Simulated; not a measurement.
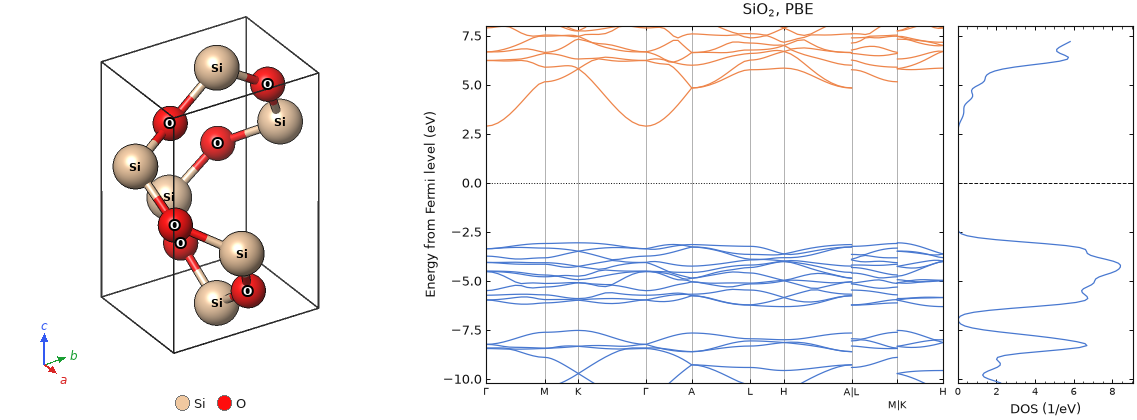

Band structure and density of states, beside the structure. Energies are counted from the Fermi level. The DOS curve is built from the levels of the k mesh with Gaussians 0.55 eV wide, which also blur the band edges; ripples of that width can come from the mesh.

Input of the run:

```yaml
crystal:
  lattice:
    - [4.9165578074, 0.0, 0.0]
    - [-2.4582789037, 4.2578639604, 0.0]
    - [0.0, 0.0, 5.4316252501]
  atoms:
    - { symbol: Si, position: [0.46879823, 0.0, 0.6666666667] }
    - { symbol: Si, position: [0.53120177, 0.53120177, 0.0] }
    - { symbol: Si, position: [0.0, 0.46879823, 0.3333333333] }
    - { symbol: O, position: [0.73143979, 0.14453836, 0.4521804] }
    - { symbol: O, position: [0.85546164, 0.58690143, 0.1188470667] }
    - { symbol: O, position: [0.41309857, 0.26856021, 0.7855137333] }
    - { symbol: O, position: [0.26856021, 0.41309857, 0.2144862667] }
    - { symbol: O, position: [0.58690143, 0.85546164, 0.8811529333] }
    - { symbol: O, position: [0.14453836, 0.73143979, 0.5478196] }
hamiltonian:
  xc: pbe
  pseudopotentials: { kind: paw }
kpoints:
  mp_grid: { grid: [6, 6, 5] }
  band_path:
    path:
      - [[0.0, 0.0, 0.0], [0.5, 0.0, 0.0], [0.3333333333, 0.3333333333, 0.0], [0.0, 0.0, 0.0], [0.0, 0.0, 0.5], [0.5, 0.0, 0.5], [0.3333333333, 0.3333333333, 0.5], [0.0, 0.0, 0.5]]
      - [[0.5, 0.0, 0.5], [0.5, 0.0, 0.0]]
      - [[0.3333333333, 0.3333333333, 0.0], [0.3333333333, 0.3333333333, 0.5]]
    npoints: 10
scf:
  occupations: { method: fermi_dirac, width: 0.05 }
  n_extra_bands: 22
output:
  forces: true
  stress: true
  eigenvalues: true
  fatbands: true
```

System: SiO₂, space group P3_221 (No. 154), 9 atoms in the cell.

PBE, built-in PAW, no spin polarisation, no spin-orbit coupling, 6×6×5 k mesh, 420 eV cutoff.

### Is there a gap? Give its size, its kind and where the band edges lie.

The bands leave a gap. The gap along this path is 5.95 eV and indirect, from the valence-band top at K to the conduction-band bottom at Γ; the smallest direct gap is 6.23 eV, between Γ and A. At M the top valence band lies only 0.03 eV lower.

### How many bands meet at the valence-band top?

The top valence level at K is a single band, not degenerate (spin aside).

LDA, GGA and most meta-GGA functionals understate gaps. The cell is at 6 GPa in this functional.

Timing: the PBE band structure behind this (9 atoms in its input) needed 20 s on 4 threads of Arm Neoverse V1, with a peak memory of 0.54 GiB. Command: `dft run input.yaml --threads 4 --pin off --max-ram 11264MiB --backend cpu --events-out ev --progress --plain --runs-dir out`. The host was shared, and the program was a development build.
